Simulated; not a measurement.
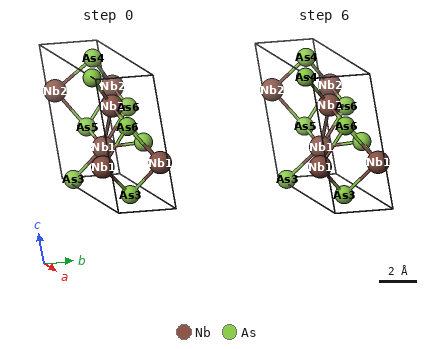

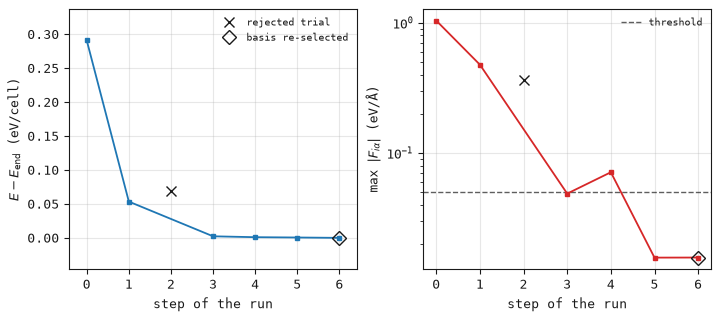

First and last geometry of a relaxation of a crystal of NbAs₂ (set up in C2) (coarse preliminary run), with the history of the run. The picture is a ball-and-stick view of the conventional cell (2 times the calculation's cell), seen slightly off an axis. Lengths and directions refer to the drawn axes.

All numbers below come from DFT PBE, scalar-relativistic, plane waves, PAW. (plane-wave cutoff 420 eV; k-point mesh 6 × 6 × 4; occupations gaussian; smearing width 0.1 eV; no spin polarisation; cell and atoms relaxed; force threshold 0.05 eV/Å; at most 80 steps)

Question: What do the curves and the structures tell?

Answer: It converged. After 4 accepted moves (6 points after the start) the energy has fallen by 0.291 eV per cell of the calculation. Largest force component: 1 eV/Å at the start, 0.016 eV/Å at the end. Pressure: 4.79 GPa at the start and −0.02 GPa at the end. The line search rejected the trial step at point 2 of the run, counted from 0. At 1 point the geometry stayed and the basis and grid were re-selected for the new cell (energy shift of 0.5 meV per cell of the calculation at most each time). The largest moves relative to the cell, 0.17 Å, are those of As3 and As4. As3 goes roughly along −b. Largest moves by element: As 0.17 Å, Nb 0.06 Å. Cell: a 9.357 → 9.442 Å (+0.9 %), b 3.382 → 3.406 Å (+0.7 %), c 7.792 → 7.872 Å (+1.0 %). Volume +2.7 %. Near-neighbour distances that change, for instance: Nb1–As3 2.537 → 2.680 Å, Nb1–As3 (another image) 2.823 → 2.680 Å, Nb1–As5 2.665 → 2.721 Å, Nb1–As6 2.701 → 2.748 Å. Among the angles between lasting bonds that change: Nb1–As4–Nb2 110.3° → 115.5°, Nb1–As4–Nb2 120.0° → 115.5°. The space group (tolerance 0.01 Å) goes from C2 (No. 5) to C2/m (No. 12). Cost: 44 s on 4 threads of Arm Neoverse V2, on a shared host, peak memory 0.57 GiB.

| step | E − E(0), meV/atom | largest force component, eV/Å | pressure, GPa | volume, Å³/atom | note |
| --- | --- | --- | --- | --- | --- |
| 0 | 0.00 | 1.0401 | 4.79 | 17.893 |  |
| 1 | -39.59 | 0.4772 | -2.03 | 18.703 |  |
| 2 | -37.04 | 0.3663 | -0.11 | 18.280 | rejected |
| 3 | -48.11 | 0.0488 | -0.43 | 18.449 |  |
| 4 | -48.33 | 0.0712 | 0.17 | 18.366 |  |
| 5 | -48.40 | 0.0157 | -0.02 | 18.379 |  |
| 6 | -48.49 | 0.0158 | -0.02 | 18.379 | same geometry, new basis |
